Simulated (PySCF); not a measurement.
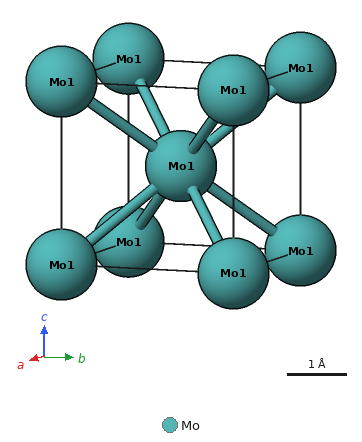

**Figure 1.** The input geometry (ball-and-stick view of the cell 2 times as large as that of the calculation, set on its symmetry axes, seen slightly off an axis; atoms are numbered from 1 in the order of the input). An atom can appear more than once, as a periodic image. Near neighbours in the periodic cell (some may lie outside the picture): Mo has 8 Mo at 2.74 Å.

**Run report: Mo, band-structure run (part 1 of 2)**

System: Mo (Im-3m, 1 atom in the cell).
Method: Kohn-Sham DFT of a periodic cell in Gaussian orbitals, LDA, DZVP-MOLOPT-SR/GTH-PBE, no spin polarisation (PySCF 2.14.0).

The structure derives from a Materials Project entry. It belongs to a series of runs on one base structure; here: functional = LDA.

### The input
```python
import json
import numpy as np
from pyscf.pbc import gto, scf, dft, df
from pyscf.pbc.tools import pyscf_ase
import spglib
from ase import Atoms
from ase.io import read

conv = read('Mo.cif')
a, x, z = spglib.find_primitive((conv.cell[:], conv.get_scaled_positions(), conv.numbers), symprec=1e-4)
atoms = Atoms(z, cell=a, scaled_positions=x, pbc=True)
cell = pyscf_ase.cell_from_ase(atoms)
cell.basis = 'DZVP-MOLOPT-SR-GTH-q14'
cell.pseudo = 'GTH-PBE-q14'
cell.ke_cutoff = 76  # hartree
cell.exp_to_discard = 0.02
cell.precision = 1e-08
cell.space_group_symmetry = True
cell.symmorphic = False
cell.max_memory = 5880  # MB
cell.verbose = 4
cell.build()

res = {}
kpts = cell.make_kpts([4, 4, 4], space_group_symmetry=True, time_reversal_symmetry=True)
cell.space_group_symmetry = False  # the mesh holds the operations; no search on the supercells of the integral code
mf = dft.KRKS(cell, kpts, xc='LDA_X,LDA_C_PW')
mf = mf.multigrid_numint()
mf = mf.smearing(sigma=0.00183747, method='fermi')  # hartree
mf.conv_tol = 1e-07
mf.max_cycle = 60

atoms.calc = pyscf_ase.PySCF(method=mf)
print('ASE energy = %.8f eV' % atoms.get_potential_energy())
mf = atoms.calc.method_scan
res.update(converged=bool(mf.converged), e_tot=mf.e_tot, nelec=cell.nelectron, nao=cell.nao, mesh=list(map(int, cell.mesh)), a=cell.lattice_vectors().tolist(), coords=cell.atom_coords().tolist(),
           mo_energy=[np.real(x).tolist() for x in mf.mo_energy], mo_occ=[np.real(x).tolist() for x in mf.mo_occ])
res.update(e_free=mf.e_free, e_zero=mf.e_zero)
res.update(kpts=kpts.kpts_scaled_ibz.tolist(), weights=kpts.weights_ibz.tolist())
res['parts'] = {k: float(np.real(v)) for k, v in mf.scf_summary.items() if np.isscalar(v)}
json.dump(res, open('results.json', 'w'))
if not mf.converged:
    raise SystemExit('SCF not converged')

print('levels (eV)')
for i, kp in enumerate(res['kpts'][:40]):
    print('k %7.4f %7.4f %7.4f  ' % tuple(kp), ' '.join('%.3f' % (x * 27.211386) for x in res['mo_energy'][i][:12]))

mf = mf.to_khf()  # unfold to the whole mesh
kpts = mf.kpts
# Mulliken populations
dm, s = np.asarray(mf.make_rdm1()), np.asarray(mf.get_ovlp())
sites = cell.aoslice_by_atom()[:, 2:]
tot = np.einsum('kij,kji->i', dm, s).real / len(kpts)
res['mulliken'] = [cell.atom_charge(i) - tot[a0:a1].sum() for i, (a0, a1) in enumerate(sites)]
print('Mulliken charges', np.round(res['mulliken'], 5))

path = pyscf_ase.bandpath(cell, npoints=40)
scaled = path.kpts
e_kn = mf.get_bands(cell.get_abs_kpts(scaled))[0]
res.update(band_k=np.asarray(scaled).tolist(), bands=np.asarray(e_kn).real.tolist())
for kp, e in zip(scaled, np.asarray(e_kn).real):
    print('k %7.4f %7.4f %7.4f  ' % tuple(kp), ' '.join('%8.3f' % (x * 27.211386) for x in e[:13]))
res['done'] = True
json.dump(res, open('results.json', 'w'))
```

### File Mo.cif
```
data_Mo
_cell_length_a 3.16761794
_cell_length_b 3.16761794
_cell_length_c 3.16761794
_cell_angle_alpha 90.00000000
_cell_angle_beta 90.00000000
_cell_angle_gamma 90.00000000
_space_group_name_H-M_alt 'Im-3m'
_space_group_name_Hall '-I 4 2 3'
_space_group_IT_number 229
loop_
_space_group_symop_operation_xyz
'x,y,z'
'-x,-y,-z'
'-y,x,z'
'y,-x,-z'
'-x,-y,z'
'x,y,-z'
'y,-x,z'
'-y,x,-z'
'x,-y,-z'
'-x,y,z'
'-y,-x,-z'
'y,x,z'
'-x,y,-z'
'x,-y,z'
'y,x,-z'
'-y,-x,z'
'z,x,y'
'-z,-x,-y'
'z,-y,x'
'-z,y,-x'
'z,-x,-y'
'-z,x,y'
'z,y,-x'
'-z,-y,x'
'-z,x,-y'
'z,-x,y'
'-z,-y,-x'
'z,y,x'
'-z,-x,y'
'z,x,-y'
'-z,y,x'
'z,-y,-x'
'y,z,x'
'-y,-z,-x'
'x,z,-y'
'-x,-z,y'
'-y,z,-x'
'y,-z,x'
'-x,z,y'
'x,-z,-y'
'-y,-z,x'
'y,z,-x'
'-x,-z,-y'
'x,z,y'
'y,-z,-x'
'-y,z,x'
'x,-z,y'
'-x,z,-y'
'x+1/2,y+1/2,z+1/2'
'-x+1/2,-y+1/2,-z+1/2'
'-y+1/2,x+1/2,z+1/2'
'y+1/2,-x+1/2,-z+1/2'
'-x+1/2,-y+1/2,z+1/2'
'x+1/2,y+1/2,-z+1/2'
'y+1/2,-x+1/2,z+1/2'
'-y+1/2,x+1/2,-z+1/2'
'x+1/2,-y+1/2,-z+1/2'
'-x+1/2,y+1/2,z+1/2'
'-y+1/2,-x+1/2,-z+1/2'
'y+1/2,x+1/2,z+1/2'
'-x+1/2,y+1/2,-z+1/2'
'x+1/2,-y+1/2,z+1/2'
'y+1/2,x+1/2,-z+1/2'
'-y+1/2,-x+1/2,z+1/2'
'z+1/2,x+1/2,y+1/2'
'-z+1/2,-x+1/2,-y+1/2'
'z+1/2,-y+1/2,x+1/2'
'-z+1/2,y+1/2,-x+1/2'
'z+1/2,-x+1/2,-y+1/2'
'-z+1/2,x+1/2,y+1/2'
'z+1/2,y+1/2,-x+1/2'
'-z+1/2,-y+1/2,x+1/2'
'-z+1/2,x+1/2,-y+1/2'
'z+1/2,-x+1/2,y+1/2'
'-z+1/2,-y+1/2,-x+1/2'
'z+1/2,y+1/2,x+1/2'
'-z+1/2,-x+1/2,y+1/2'
'z+1/2,x+1/2,-y+1/2'
'-z+1/2,y+1/2,x+1/2'
'z+1/2,-y+1/2,-x+1/2'
'y+1/2,z+1/2,x+1/2'
'-y+1/2,-z+1/2,-x+1/2'
'x+1/2,z+1/2,-y+1/2'
'-x+1/2,-z+1/2,y+1/2'
'-y+1/2,z+1/2,-x+1/2'
'y+1/2,-z+1/2,x+1/2'
'-x+1/2,z+1/2,y+1/2'
'x+1/2,-z+1/2,-y+1/2'
'-y+1/2,-z+1/2,x+1/2'
'y+1/2,z+1/2,-x+1/2'
'-x+1/2,-z+1/2,-y+1/2'
'x+1/2,z+1/2,y+1/2'
'y+1/2,-z+1/2,-x+1/2'
'-y+1/2,z+1/2,x+1/2'
'x+1/2,-z+1/2,y+1/2'
'-x+1/2,z+1/2,-y+1/2'
loop_
_atom_site_label
_atom_site_type_symbol
_atom_site_symmetry_multiplicity
_atom_site_Wyckoff_symbol
_atom_site_fract_x
_atom_site_fract_y
_atom_site_fract_z
_atom_site_occupancy
Mo1 Mo 2 a 0.0000000000 0.0000000000 0.0000000000 1
```

Machine: 4 threads of AMD EPYC (Zen 3), 189 GiB of memory available, shared host.

Command:
```bash
OMP_NUM_THREADS=4 python -u run.py > log
```

### The program's output
```
Discarded 0 diffused primitive functions, 0 contracted functions

PySCF version 2.14.0

[INPUT] verbose = 4
[INPUT] num. atoms = 1
[INPUT] num. electrons = 14
[INPUT] charge = 0
[INPUT] spin (= nelec alpha-beta = 2S) = 0
[INPUT] symmetry False subgroup None
[INPUT] Mole.unit = angstrom
[INPUT] Symbol           X                Y                Z      unit          X                Y                Z       unit  Magmom
[INPUT]  1 Mo     0.000000000000   0.000000000000   0.000000000000 AA    0.000000000000   0.000000000000   0.000000000000 Bohr   0.0

nuclear repulsion = -59.5805256287884
number of shells = 4
number of NR pGTOs = 112
number of NR cGTOs = 26
basis = DZVP-MOLOPT-SR-GTH-q14
ecp = {}
lattice vectors  a1 [-2.992965187, 2.992965187, 2.992965187]
                 a2 [2.992965187, -2.992965187, 2.992965187]
                 a3 [2.992965187, 2.992965187, -2.992965187]
dimension = 3
low_dim_ft_type = None
Cell volume = 107.242
exp_to_discard = 0.02
rcut = 35.275174837634495 (nimgs = [9 9 9])
precision = 1e-08
pseudo = GTH-PBE-q14
ke_cutoff = 76
    = [23 23 23] mesh (12167 PWs)
[Cell] Point group symbol:  m-3m
time reversal: False
k-points in IBZ                         weights
  0:  0.000000,  0.000000,  0.000000    1/64
  1:  0.500000,  0.500000, -0.000000    6/64
  2:  0.500000,  0.500000,  0.500000    1/64
  3:  0.750000,  0.250000, -0.000000    12/64
  4:  0.750000,  0.500000,  0.500000    12/64
  5:  0.750000,  0.750000,  0.250000    6/64
  6:  0.750000,  0.750000,  0.500000    24/64
  7:  0.750000,  0.750000,  0.750000    2/64
Create scanner for <class 'pyscf.pbc.scf.smearing.SmearingKsymAdaptedKRKS'>
Set new lattice vectors
[[-1.58380897  1.58380897  1.58380897]
 [ 1.58380897 -1.58380897  1.58380897]
 [ 1.58380897  1.58380897 -1.58380897]]
New geometry
   1 Mo     0.000000000000   0.000000000000   0.000000000000 AA    0.000000000000   0.000000000000   0.000000000000 Bohr
Discarded 0 diffused primitive functions, 0 contracted functions
time reversal: False
k-points in IBZ                         weights
  0:  0.000000,  0.000000,  0.000000    1/64
  1:  0.000000, -0.000000,  0.250000    1/64
  2:  0.000000, -0.000000,  0.500000    1/64
  3: -0.000000,  0.000000,  0.750000    1/64
  4:  0.000000,  0.250000, -0.000000    1/64
  5:  0.000000,  0.250000,  0.250000    1/64
  6: -0.000000,  0.250000,  0.500000    1/64
  7:  0.000000,  0.250000,  0.750000    1/64
  8:  0.000000,  0.500000, -0.000000    1/64
  9: -0.000000,  0.500000,  0.250000    1/64
 10:  0.000000,  0.500000,  0.500000    1/64
 11:  0.000000,  0.500000,  0.750000    1/64
 12: -0.000000,  0.750000,  0.000000    1/64
 13:  0.000000,  0.750000,  0.250000    1/64
 14:  0.000000,  0.750000,  0.500000    1/64
 15: -0.000000,  0.750000,  0.750000    1/64
 16:  0.250000, -0.000000,  0.000000    1/64
 17:  0.250000,  0.000000,  0.250000    1/64
 18:  0.250000,  0.000000,  0.500000    1/64
 19:  0.250000, -0.000000,  0.750000    1/64
 20:  0.250000,  0.250000, -0.000000    1/64
 21:  0.250000,  0.250000,  0.250000    1/64
 22:  0.250000,  0.250000,  0.500000    1/64
 23:  0.250000,  0.250000,  0.750000    1/64
 24:  0.250000,  0.500000, -0.000000    1/64
 25:  0.250000,  0.500000,  0.250000    1/64
 26:  0.250000,  0.500000,  0.500000    1/64
 27:  0.250000,  0.500000,  0.750000    1/64
 28:  0.250000,  0.750000,  0.000000    1/64
 29:  0.250000,  0.750000,  0.250000    1/64
 30:  0.250000,  0.750000,  0.500000    1/64
 31:  0.250000,  0.750000,  0.750000    1/64
 32:  0.500000, -0.000000,  0.000000    1/64
 33:  0.500000, -0.000000,  0.250000    1/64
 34:  0.500000,  0.000000,  0.500000    1/64
 35:  0.500000,  0.000000,  0.750000    1/64
 36:  0.500000,  0.250000, -0.000000    1/64
 37:  0.500000,  0.250000,  0.250000    1/64
 38:  0.500000,  0.250000,  0.500000    1/64
 39:  0.500000,  0.250000,  0.750000    1/64
 40:  0.500000,  0.500000, -0.000000    1/64
 41:  0.500000,  0.500000,  0.250000    1/64
 42:  0.500000,  0.500000,  0.500000    1/64
 43:  0.500000,  0.500000,  0.750000    1/64
 44:  0.500000,  0.750000,  0.000000    1/64
 45:  0.500000,  0.750000,  0.250000    1/64
 46:  0.500000,  0.750000,  0.500000    1/64
 47:  0.500000,  0.750000,  0.750000    1/64
 48:  0.750000, -0.000000,  0.000000    1/64
 49:  0.750000, -0.000000,  0.250000    1/64
 50:  0.750000,  0.000000,  0.500000    1/64
 51:  0.750000,  0.000000,  0.750000    1/64
 52:  0.750000,  0.250000, -0.000000    1/64
 53:  0.750000,  0.250000,  0.250000    1/64
 54:  0.750000,  0.250000,  0.500000    1/64
 55:  0.750000,  0.250000,  0.750000    1/64
 56:  0.750000,  0.500000, -0.000000    1/64
 57:  0.750000,  0.500000,  0.250000    1/64
 58:  0.750000,  0.500000,  0.500000    1/64
 59:  0.750000,  0.500000,  0.750000    1/64
 60:  0.750000,  0.750000,  0.000000    1/64
 61:  0.750000,  0.750000,  0.250000    1/64
 62:  0.750000,  0.750000,  0.500000    1/64
 63:  0.750000,  0.750000,  0.750000    1/64
time reversal: False
k-points in IBZ                         weights
  0:  0.000000,  0.000000,  0.000000    1/64
  1:  0.000000, -0.000000,  0.250000    1/64
  2:  0.000000, -0.000000,  0.500000    1/64
  3: -0.000000,  0.000000,  0.750000    1/64
  4:  0.000000,  0.250000, -0.000000    1/64
  5:  0.000000,  0.250000,  0.250000    1/64
  6: -0.000000,  0.250000,  0.500000    1/64
  7: -0.000000,  0.250000,  0.750000    1/64
  8:  0.000000,  0.500000, -0.000000    1/64
  9: -0.000000,  0.500000,  0.250000    1/64
 10:  0.000000,  0.500000,  0.500000    1/64
 11:  0.000000,  0.500000,  0.750000    1/64
 12: -0.000000,  0.750000,  0.000000    1/64
 13:  0.000000,  0.750000,  0.250000    1/64
 14:  0.000000,  0.750000,  0.500000    1/64
 15: -0.000000,  0.750000,  0.750000    1/64
 16:  0.250000, -0.000000,  0.000000    1/64
 17:  0.250000,  0.000000,  0.250000    1/64
 18:  0.250000,  0.000000,  0.500000    1/64
 19:  0.250000, -0.000000,  0.750000    1/64
 20:  0.250000,  0.250000, -0.000000    1/64
 21:  0.250000,  0.250000,  0.250000    1/64
 22:  0.250000,  0.250000,  0.500000    1/64
 23:  0.250000,  0.250000,  0.750000    1/64
 24:  0.250000,  0.500000, -0.000000    1/64
 25:  0.250000,  0.500000,  0.250000    1/64
 26:  0.250000,  0.500000,  0.500000    1/64
 27:  0.250000,  0.500000,  0.750000    1/64
 28:  0.250000,  0.750000,  0.000000    1/64
 29:  0.250000,  0.750000,  0.250000    1/64
 30:  0.250000,  0.750000,  0.500000    1/64
 31:  0.250000,  0.750000,  0.750000    1/64
 32:  0.500000, -0.000000,  0.000000    1/64
 33:  0.500000, -0.000000,  0.250000    1/64
 34:  0.500000,  0.000000,  0.500000    1/64
 35:  0.500000,  0.000000,  0.750000    1/64
 36:  0.500000,  0.250000,  0.000000    1/64
 37:  0.500000,  0.250000,  0.250000    1/64
 38:  0.500000,  0.250000,  0.500000    1/64
 39:  0.500000,  0.250000,  0.750000    1/64
 40:  0.500000,  0.500000, -0.000000    1/64
 41:  0.500000,  0.500000,  0.250000    1/64
 42:  0.500000,  0.500000,  0.500000    1/64
 43:  0.500000,  0.500000,  0.750000    1/64
 44:  0.500000,  0.750000,  0.000000    1/64
 45:  0.500000,  0.750000,  0.250000    1/64
 46:  0.500000,  0.750000,  0.500000    1/64
 47:  0.500000,  0.750000,  0.750000    1/64
 48:  0.750000, -0.000000,  0.000000    1/64
 49:  0.750000, -0.000000,  0.250000    1/64
 50:  0.750000,  0.000000,  0.500000    1/64
 51:  0.750000,  0.000000,  0.750000    1/64
 52:  0.750000,  0.250000, -0.000000    1/64
 53:  0.750000,  0.250000,  0.250000    1/64
 54:  0.750000,  0.250000,  0.500000    1/64
 55:  0.750000,  0.250000,  0.750000    1/64
 56:  0.750000,  0.500000, -0.000000    1/64
 57:  0.750000,  0.500000,  0.250000    1/64
 58:  0.750000,  0.500000,  0.500000    1/64
 59:  0.750000,  0.500000,  0.750000    1/64
 60:  0.750000,  0.750000,  0.000000    1/64
 61:  0.750000,  0.750000,  0.250000    1/64
 62:  0.750000,  0.750000,  0.500000    1/64
 63:  0.750000,  0.750000,  0.750000    1/64

******** <class 'pyscf.scf.hf.SmearingKsymAdaptedKRKS_Scanner'> ********
method = SmearingKsymAdaptedKRKS_Scanner
initial guess = minao
damping factor = 0
level_shift factor = 0
DIIS = <class 'pyscf.scf.diis.CDIIS'>
diis_start_cycle = 1
diis_space = 8
diis_damp = 0
SCF conv_tol = 1e-07
SCF conv_tol_grad = None
SCF max_cycles = 60
direct_scf = True
direct_scf_tol = 1e-13
```
